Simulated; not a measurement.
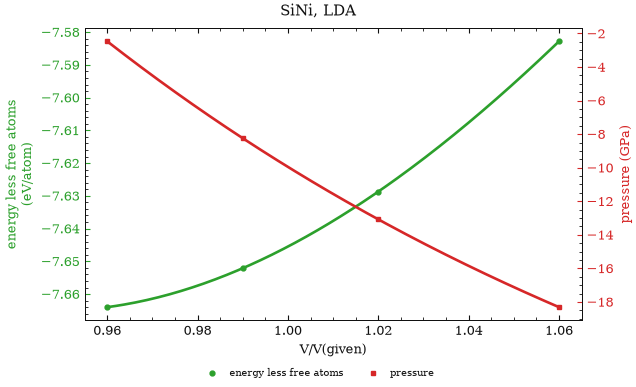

Figure. Energy less free atoms and pressure against V/V(given) for SiNi, space group Pmmn (No. 59).

V(given) is 11.64 Å³/atom.

The energy less free atoms rises from −7.6640 eV/atom at V/V(given) 0.96 to −7.5828 eV/atom at 1.06. The pressure falls from −2.5 GPa at V/V(given) 0.96 to −18.3 GPa at 1.06.

Calculation: periodic Kohn-Sham DFT of a crystal at fixed atoms, scaled to the stated factor times the given cell; pressure positive in compression, energy less spherical unpolarised free atoms. Level: LDA, collinear spin. The state reached is without moments.

method all-electron LAPW; relativity scalar; k mesh 11×10×7; occupations Fermi–Dirac; smearing width 0.05 eV; basis error target 1 (meV/atom); nucleus Gaussian.

Structure:
```cif
data_structure
_symmetry_space_group_name_H-M 'P 1'
_symmetry_Int_Tables_number 1
_cell_length_a 3.0266
_cell_length_b 3.2735
_cell_length_c 4.6978
_cell_angle_alpha 90.000
_cell_angle_beta 90.000
_cell_angle_gamma 90.000
_cell_volume 46.54
loop_
_atom_site_label
_atom_site_type_symbol
_atom_site_fract_x
_atom_site_fract_y
_atom_site_fract_z
_atom_site_occupancy
Si1 Si 0.50000 0.50000 0.84230 1
Si2 Si 0.00000 0.00000 0.15770 1
Ni1 Ni 0.50000 0.50000 0.34420 1
Ni2 Ni 0.00000 0.00000 0.65580 1
```

Caveats: the volumes run don't bracket the minimum of the energy, so any equilibrium value is extrapolated; the moment on Ni can depend on the start; the atomic fractions, and in a volume scan the shape, are frozen while scaling, which makes layered, chain and framework solids too stiff.

Time and hardware: 4 timed runs behind this (inputs of 4 atoms) took 3.6 to 3.9 min of wall time each, on one thread of Arm Neoverse V1. Launch command: `dft run input.yaml --threads 1 --pin off --max-ram 6144MiB --backend cpu --events-out ev --progress --plain --runs-dir out`. The hosts were shared, so the times are rough. The program was a development build.
